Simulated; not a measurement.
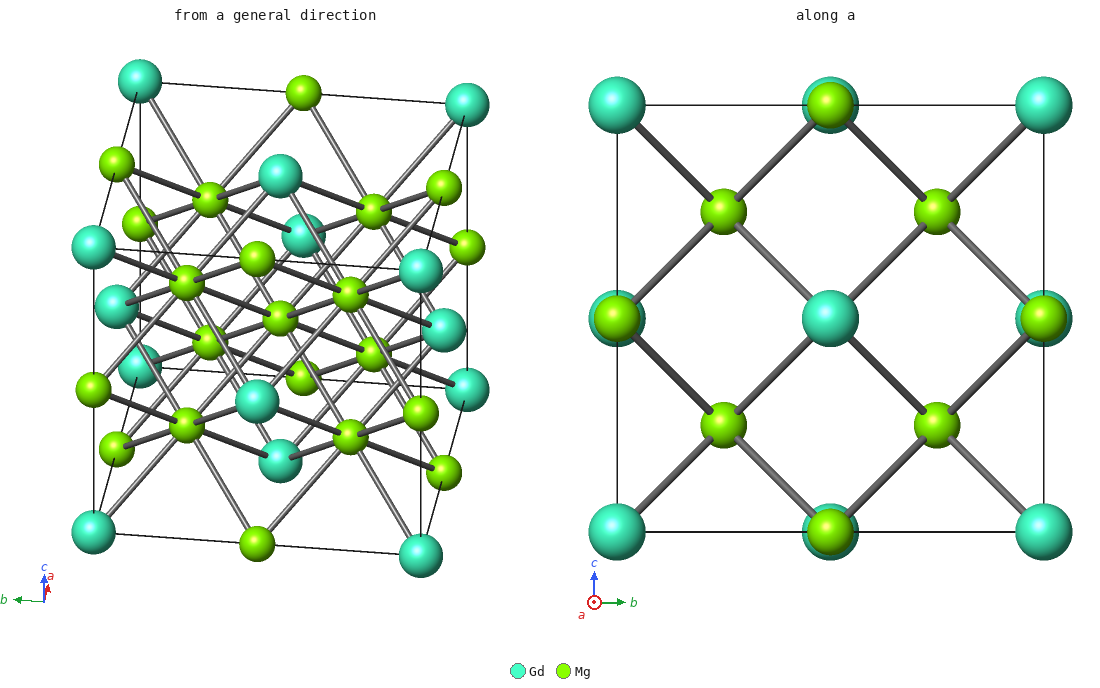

A ball-and-stick rendering, viewed from a general direction and along the a axis. Atoms at the boundary of the conventional unit cell (the box) are drawn once for each face, edge or corner they touch.

**Find the formula by counting the atoms in the cell.**

GdMg₃. The cell holds 4 Gd, 12 Mg, counting shared atoms by their share.

**Give the crystal system and centring.**

Face-centred cubic.

**Which of the 230 space groups is it?**

Fm-3m (No. 225), with Gd on 4a, Mg on 4b and Mg on 8c.

**Identify the structure type.**

D0₃ (BiF₃ or Fe₃Al type).

**What kind of network do the bonds form?**

The bonds build a three-dimensional framework.

The structure was taken from a structure as deposited in the Crystallography Open Database. The cell was then strained or its atoms displaced on purpose. It was run through an electronic-structure code as a DFT input.

At this level of theory the cell isn't at rest (compressed, at 6 GPa), so its distances can differ from those at equilibrium, the more so the softer the solid.

Cost: the run behind this (4 atoms in its input) took 15 s (wall time) on 2 threads of Arm Neoverse V1, with a peak memory of 0.42 GiB. The host was shared, so the time is rough. The program was a development build.
